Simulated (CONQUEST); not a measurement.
Single-point calculation, with input and output: InAs

InAs (P1, 8 atoms in the cell), computed with Kohn-Sham DFT of a periodic cell, PBE, PseudoDojo NC PBE, no spin polarisation (CONQUEST 1.3).

The structure derives from a Materials Project entry. It belongs to a series of runs on one base structure; here: atoms moved at random by about 0.05 A.

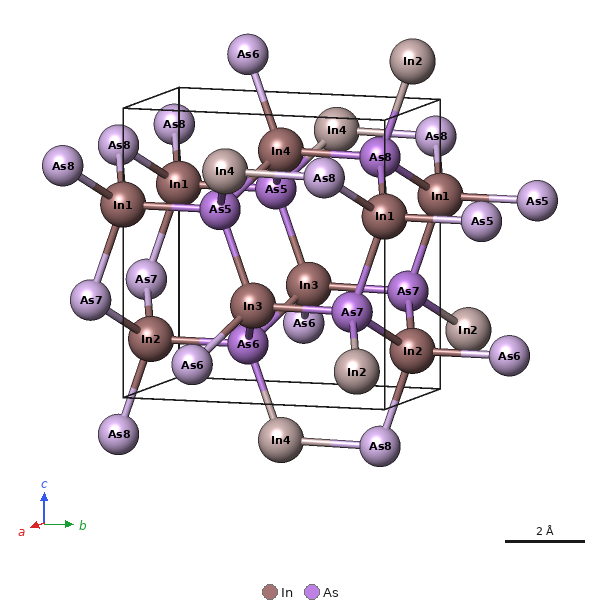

Fig. 1: The structure as given in the input (ball-and-stick view of the cell of the calculation, seen slightly off an axis; neighbours outside the cell are drawn fainter; atoms are numbered from 1 in the order of the input). Near neighbours in the crystal (not all of them lie inside the picture): In has 4 As at 2.60 to 2.70 Å; As has 4 In at 2.60 to 2.70 Å.

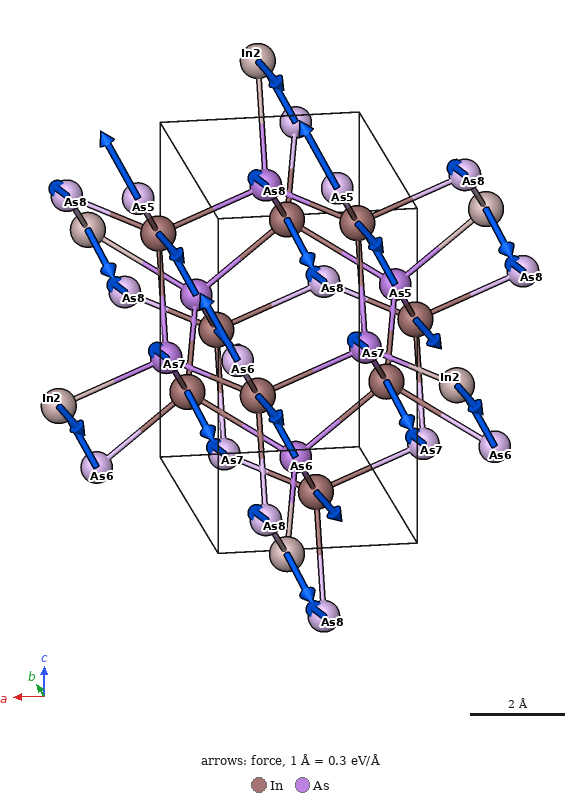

Fig. 2: Forces on the atoms as blue arrows (ball-and-stick view of the cell of the calculation, seen at an oblique angle; neighbours outside the cell are drawn fainter; atoms are numbered from 1 in the order of the input). The largest act on As5, As6 (0.51 eV/Å); In3, In4 (0.46 eV/Å); In1, In2 (0.29 eV/Å); As7, As8 (0.29 eV/Å). The geometry is not a stationary point of this energy.

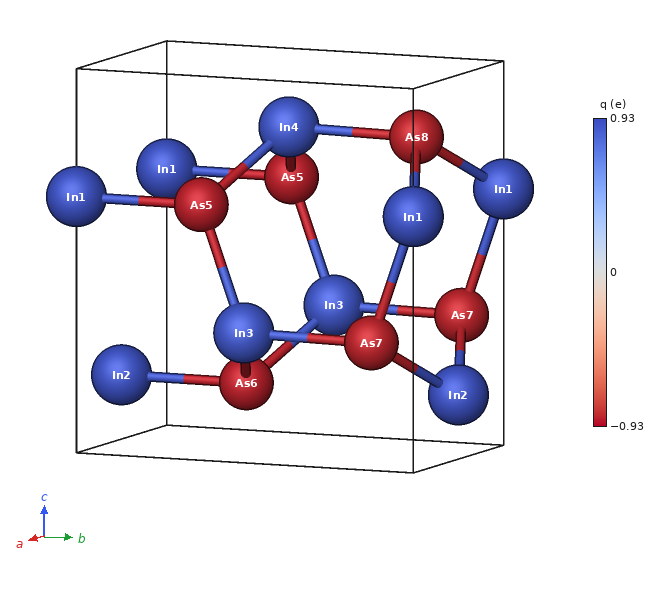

Fig. 3: Mulliken charges, as the colour of each atom (ball-and-stick view of the cell of the calculation, seen slightly off an axis; atoms are numbered from 1 in the order of the input). By element: In +0.86 to +0.89 and As −0.88 to −0.87 e.

The input that produced these results follows, with the program's output.

The input:
```
IO.Title InAs
IO.Coordinates coords.dat
IO.FractionalAtomicCoords T
IO.Iprint 2
IO.Iprint_init 1
General.NumberOfSpecies 2
General.PseudopotentialType hamann
AtomMove.TypeOfRun static
AtomMove.FullStress T
Grid.GridCutoff 300
DM.SolutionMethod diagon
Diag.MPMesh T
Diag.GammaCentred T
Diag.MPMeshX 5
Diag.MPMeshY 3
Diag.MPMeshZ 3
Diag.kT 0.00183747
minE.SCTolerance 1e-6
SC.MaxIters 100
IO.AtomChargeOutput T
%block ChemicalSpeciesLabel
1 114.820 In
2 74.920 As
%endblock
```

Launch command:
```bash
Conquest
```

The program's output:
```
Simulation cell dimensions:     8.1474 a0 x    13.3959 a0 x    14.1116 a0

      Atomic coordinates (a0)
         Atom         X         Y         Z  Species
            1    0.0682    0.0279    9.4244        1
            2    4.1419    0.0279    2.3686        1
            3    0.0714    6.6846    4.7843        1
            4    4.1451    6.6846   11.8401        1
            5    0.0161    4.9692    9.3933        2
            6    4.0898    4.9692    2.3375        2
            7    0.0375   11.7420    4.6897        2
            8    4.1112   11.7420   11.7456        2

         Monkhorst-Pack mesh:   5 x   3 x   3 gamma-centred
        This calculation includes non-local pseudopotentials,
         with a maximum core radius of      8.41238623

    Job title: InAs
    Job to be run: static calculation

    Ground state search:
      Support functions represented with PAO basis
      1:1 PAO to SF mapping
      Non-spin-polarised electrons
      Solving for the K matrix using diagonalisation
      Using Fermi-Dirac smearing

    Integration grid size:     64 x  108 x  120

    Integration grid spacing:  0.127 a0 x 0.124 a0 x 0.118 a0

    Number of species:  2
    --------------------------------------------------------
    |   #  mass (au)  Charge (e)  SF Rad (a0)  NSF  Label  |
    --------------------------------------------------------
    |   1    114.820      13.000        8.657   18  In     |
    |   2     74.920      15.000        7.129   18  As     |
    --------------------------------------------------------
          SCF tolerance:                 0.00000100
          SCF iterations:               100

    The functional used will be GGA PBE96

           radial cut-off to be used is taken to be max PAO cut-off radius for this species:    8.412386

           greatest ang. mom. for making density from PAOs:  2

           radial cut-off to be used is taken to be max PAO cut-off radius for this species:    6.962356

           greatest ang. mom. for making density from PAOs:  2
    Minimum blocs/proc is    12960. Maximum blocs/proc is    12960
    set_atom_dens: In set_atomic_density, electrons :     112.000000000000
 matrix_size & matrix_size_padH =          144         144

    Screened ion int: energy:    -528.158358531695 Ha

    new_SC_potl: Starting.  Tolerance:  0.10000E-05

    PulayMixSC: Starting Pulay mixing, A_up =  0.500 A_dn =  0.500
    PulayMixSC: Spin non-polarised calculation.
          Harris-Foulkes Energy            :      -690.102357303387180 Ha
          GroundState Energy (E-(1/2)TS)   :      -690.102434861482720 Ha
          Free Energy (E-TS)               :      -690.102512419578147 Ha
          DFT Total Energy                 :      -690.006016496210918 Ha
          Total number of electrons        :       111.999999999993690
    PulayMixSC: Pulay iteration     1 residual:              0.11689E-02
          Harris-Foulkes Energy            :      -690.057123859966396 Ha
          GroundState Energy (E-(1/2)TS)   :      -690.057190228065110 Ha
          Free Energy (E-TS)               :      -690.057256596163938 Ha
          DFT Total Energy                 :      -690.054671784037509 Ha
          Total number of electrons        :       112.000061154965891
    PulayMixSC: Pulay iteration     2 residual:              0.38532E-03
          Harris-Foulkes Energy            :      -690.055782009474797 Ha
          GroundState Energy (E-(1/2)TS)   :      -690.055849277774769 Ha
          Free Energy (E-TS)               :      -690.055916546074741 Ha
          DFT Total Energy                 :      -690.055619131593289 Ha
          Total number of electrons        :       112.000094157717029
    PulayMixSC: Pulay iteration     3 residual:              0.16146E-03
          Harris-Foulkes Energy            :      -690.055719502955867 Ha
          GroundState Energy (E-(1/2)TS)   :      -690.055786898927181 Ha
          Free Energy (E-TS)               :      -690.055854294898609 Ha
          DFT Total Energy                 :      -690.055648275346357 Ha
          Total number of electrons        :       112.000118755227788
    PulayMixSC: Pulay iteration     4 residual:              0.29202E-04
          Harris-Foulkes Energy            :      -690.055724307914943 Ha
          GroundState Energy (E-(1/2)TS)   :      -690.055791355812403 Ha
          Free Energy (E-TS)               :      -690.055858403709863 Ha
          DFT Total Energy                 :      -690.055640284050355 Ha
          Total number of electrons        :       112.000122138303396
    PulayMixSC: Pulay iteration     5 residual:              0.15435E-04
          Harris-Foulkes Energy            :      -690.055701131575915 Ha
          GroundState Energy (E-(1/2)TS)   :      -690.055768293592905 Ha
          Free Energy (E-TS)               :      -690.055835455610008 Ha
          DFT Total Energy                 :      -690.055699688464301 Ha
          Total number of electrons        :       112.000122910359167
    PulayMixSC: Pulay iteration     6 residual:              0.36536E-05
          Harris-Foulkes Energy            :      -690.055700782901567 Ha
          GroundState Energy (E-(1/2)TS)   :      -690.055768031253479 Ha
          Free Energy (E-TS)               :      -690.055835279605503 Ha
          DFT Total Energy                 :      -690.055700335872302 Ha
          Total number of electrons        :       112.000123114638441
    PulayMixSC: Pulay iteration     7 residual:              0.16471E-05
          Harris-Foulkes Energy            :      -690.055700803243440 Ha
          GroundState Energy (E-(1/2)TS)   :      -690.055768001022102 Ha
          Free Energy (E-TS)               :      -690.055835198800878 Ha
          DFT Total Energy                 :      -690.055700770158296 Ha
          Total number of electrons        :       112.000123328142436
    PulayMixSC: Pulay iteration     8 residual:              0.54796E-06
    PulayMixSC: Reached SCF tolerance of  0.54796E-06 after      8 iterations
      | Number of electrons      =       112.000123
      |* band energy as 2Tr[K.H] =       -98.227077432438833 Ha
      |  screened ion-ion energy =      -528.158358531695171 Ha
      |  Ha correction           =         1.044300396933250 Ha
      |  XC correction           =       -64.714571714764617 Ha
      | GS Energy as E-(1/2)TS   =      -690.055768001022102 Ha
      | Free Energy as E-TS      =      -690.055835198800878 Ha
      |* Harris-Foulkes energy   =      -690.055700803243440 Ha
      |* DFT total energy        =      -690.055700770158296 Ha
      |  estimated accuracy      =        -0.000000033085144 Ha

    force: Forces on atoms (Ha/a0)
    force:  Atom   X              Y              Z
    force:     1  -0.0026298932  -0.0042183105  -0.0028018998
    force:     2  -0.0026298932  -0.0042183105  -0.0028018998
    force:     3  -0.0038025645   0.0029052031  -0.0075271907
    force:     4  -0.0038025645   0.0029052031  -0.0075271907
    force:     5   0.0038684479   0.0052974108   0.0075190869
    force:     6   0.0038684479   0.0052974108   0.0075190869
    force:     7   0.0026571979  -0.0039780947   0.0028517516
    force:     8   0.0026571979  -0.0039780947   0.0028517516

    force: Maximum force :        0.00752719(Ha/a0) on atom         4 in z direction
    force: Force Residual:        0.00778945 Ha/a0
    force: Total stress:         -2.17676108     0.30238290     0.10452863 GPa
                             0.30238290    -2.72683510     0.48014449
                             0.10452863     0.48014449    -2.65597434
    force: Average pressure:      2.51985684 GPa

    force: Finished force
    get_E_and_F: Change in energy during last step of electronic optimisation: -0.20342E-07

    BIBLIOGRAPHY: Please consider citing the following references in the conquest.bib file

    CONQUEST:         Bowler2002pt, Miyazaki2004, Nakata2020
    Basis:            Bowler2019
    DM:               Bowler:2006xr
    Pseudopotentials: Hamann2013, Bowler2019
    XC functional:    Perdew1996
```

File coords.dat:
```
    8.1473646487     0.0000000000     0.0000000000
    0.0000000000    13.3958633024     0.0000000000
    0.0000000000     0.0000000000    14.1116495177
8
  0.0083750000   0.0020810000   0.6678440000 1 T T T
  0.5083750000   0.0020810000   0.1678440000 1 T T T
  0.0087695000   0.4990030000   0.3390325000 1 T T T
  0.5087695000   0.4990030000   0.8390325000 1 T T T
  0.0019750000   0.3709530000   0.6656440000 2 T T T
  0.5019750000   0.3709530000   0.1656440000 2 T T T
  0.0046015000   0.8765380000   0.3323315000 2 T T T
  0.5046015000   0.8765380000   0.8323315000 2 T T T
```

Summary:

```json
{"quantity": "outcome", "value": "converged"}
{"quantity": "space group (tolerance 0.01 Å)", "value": "P1 (1)"}
{"quantity": "electrons treated", "value": "112"}
{"quantity": "free energy", "value": "−18777.3759 eV"}
{"quantity": "Fermi energy", "value": "−4.726 eV"}
{"quantity": "gap on the k-point mesh", "value": "0.05 eV"}
{"quantity": "pressure", "value": "2.52 GPa"}
{"quantity": "largest force (length of the vector)", "value": "0.513 eV/Å"}
{"quantity": "hardware", "value": "1 thread of Intel Xeon (Sapphire Rapids), 16 GiB of memory available, shared host"}
{"quantity": "wall time", "value": "3.1 min"}
{"quantity": "peak memory", "value": "5.7 GiB"}
```
